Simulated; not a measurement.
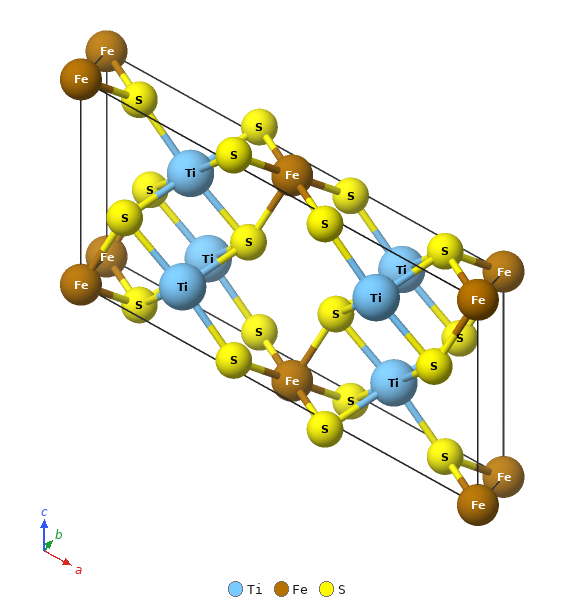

The figure gives a ball-and-stick picture of the atoms, viewed slightly off an axis. The parallelepiped is the conventional unit cell. Cell: a = 12.23 Å, b = 3.32 Å, c = 5.67 Å, α = 90.00°, β = 116.97°, γ = 90.00°.

The initial geometry was a structure as deposited in the Crystallography Open Database. Earlier steps of the study may have refined or changed the cell and positions. It was run through an electronic-structure code as a DFT input.

> What can be read from this drawing?

The structure is one of Ti2FeS4. The symmetry is that of C2/m (No. 12), on a base-centred monoclinic lattice. One cell contains 4 Ti, 2 Fe, 8 S, 14 atoms in all. Each Ti has six S in a distorted octahedral arrangement at about 2.4 to 2.5 Å. Around each Fe lie six S in an octahedral arrangement at about 2.2 Å. S takes two kinds of site: 4i with three Ti and two Fe (about 2.4 Å to Ti, 2.3 Å to Fe); 4i with three Ti and one Fe (about 2.4 Å to Ti, 2.2 Å to Fe). Some metal-metal contacts may not be counted. The bonds build a three-dimensional framework.

Setup: DFT PBEsol, scalar-relativistic, plane waves, PAW; plane waves up to 420 eV, k-points about 0.16 Å⁻¹ apart, Gaussian smearing of 0.1 eV, no spin polarisation (a spin-restricted run, not always the ground state).

> What is the electronic character?

No gap: in this calculation bands cross the Fermi level.

> What net charge does each kind of atom have (Bader)?

Ti +1.52 e; Fe +0.64 e; S -0.93 to -0.90 e.

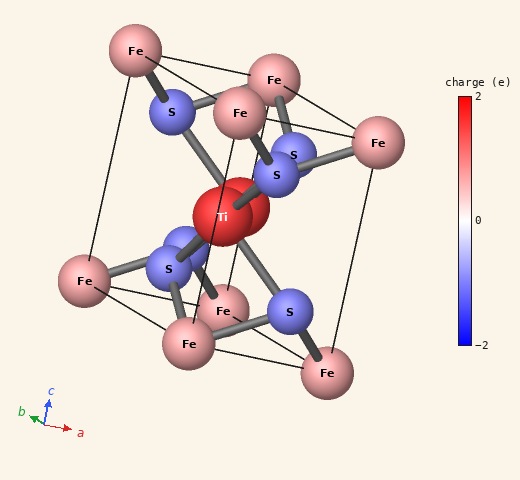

The atoms coloured by those charges. The run's cell of 7 atoms is drawn in a reduced setting, so axes and origin can differ from the first picture.

> Is the structure relaxed at this level of theory?

Yes. The largest force is 0.01 eV/Å. The pressure is 0.0 GPa, close to zero.

Cost: a run of the PBEsol single point behind this (7 atoms in its input) took 1.7 min of wall time on 2 threads of Intel Xeon 6975P-C (Granite Rapids), with a peak memory of 2.8 GiB. Launch command: `dft run input.yaml --threads 2 --pin off --max-ram 5120MiB --backend cpu --events-out ev --progress --plain --runs-dir out`. The host was shared, and the program was a development build.
